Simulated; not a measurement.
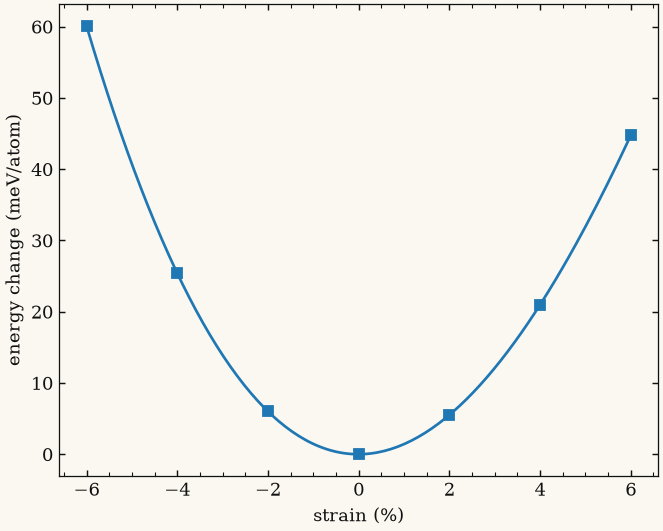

Plotted: energy change against strain for GaSb, space group F-43m (No. 216).

Structure:
```yaml
crystal:
  lattice:
    - [3.10774, 3.10774, 0.00000]
    - [-3.10774, 3.10774, 0.00000]
    - [0.00000, 0.00000, 6.21549]
  atoms:
    - { symbol: Ga, position: [0.00000, 0.00000, 0.00000] }
    - { symbol: Ga, position: [0.50000, 0.50000, 0.50000] }
    - { symbol: Sb, position: [0.50000, 0.00000, 0.25000] }
    - { symbol: Sb, position: [0.00000, 0.50000, 0.75000] }
```

How it was computed, with an electronic-structure code: energy, stress and cell of a relaxed crystal along a series of strains, atoms and what the cell freedom names relaxed within the symmetry; stress is positive in compression; plane waves with PAW datasets, Γ-centred k mesh; energies extrapolated to zero smearing. Level: PBE, no spin polarisation.

- wave cutoff: 420 eV
- k mesh: 10×10×8
- occupations: Gaussian
- smearing width: 0.1 eV
- strain kind: biaxial in the ab plane
- cell freedom: length and tilt of c free

From this curve and the settings, what does the calculation give for the volume change, c/a and stress xx at the same points?

The volume change rises from −7.20 % at strain −6 % to 6.26 % at 6 %. The c/a falls from 1.5800 at strain −6 % to 1.2618 at 6 %. The stress xx falls from 5.79 GPa at strain −6 % to −3.63 GPa at 6 %, and changes sign near 0 %.

```tsv
strain (%)	volume change (%)	c/a	stress xx (GPa)
-6	-7.20	1.5800	5.79
-4	-4.80	1.5217	3.59
-2	-2.40	1.4664	1.66
0	0.00	1.4142	-0.03
2	2.18	1.3617	-1.43
4	4.31	1.3115	-2.64
6	6.26	1.2618	-3.63
```

Limits of the calculation: a crossing between the sampled k points may be missed; the gap is small or closes, and spin-orbit coupling could change it.

Wall times with 4 atoms in the input: PBE single point, 12 s; PBE cell relaxation (6 runs), 52 to 65 s each. They ran on one thread (processor not recorded). The times give a sense of scale, and aren't a controlled comparison. The program was a development build.
